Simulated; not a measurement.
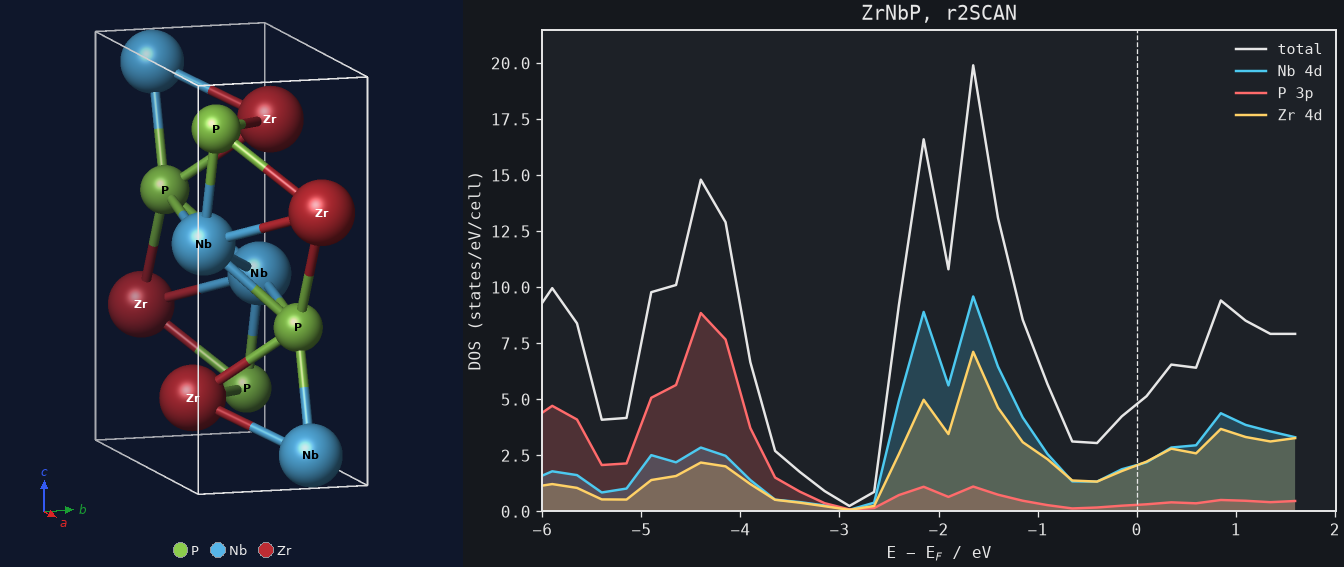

Write a caption that states what the plot shows.

Density of states of ZrNbP, space group Pnma, 12 atoms in the cell, a database entry, rescaled, beside the structure. Computed with an electronic-structure code: DFT with r2SCAN, PAW plane waves, no spin polarisation, 5×9×4 k mesh, 500 eV cutoff. Energies are counted from the Fermi level. The partial curves are projected on Löwdin-orthogonalised atomic shells.

It is a metal. The density of states at the Fermi level is about 4.7 per eV and cell (mean within 0.25 eV), or 0.39 per atom. By projected weight, the states within 0.3 eV of the Fermi level are Nb 4d (45 %) and Zr 4d (45 %). The tallest peak in the window is at −1.7 eV; by projected weight it is Nb 4d (50 %) and Zr 4d (35 %).

The run behind this (12 atoms in its input) needed 4.7 min on one thread (processor not recorded). The program was a development build.
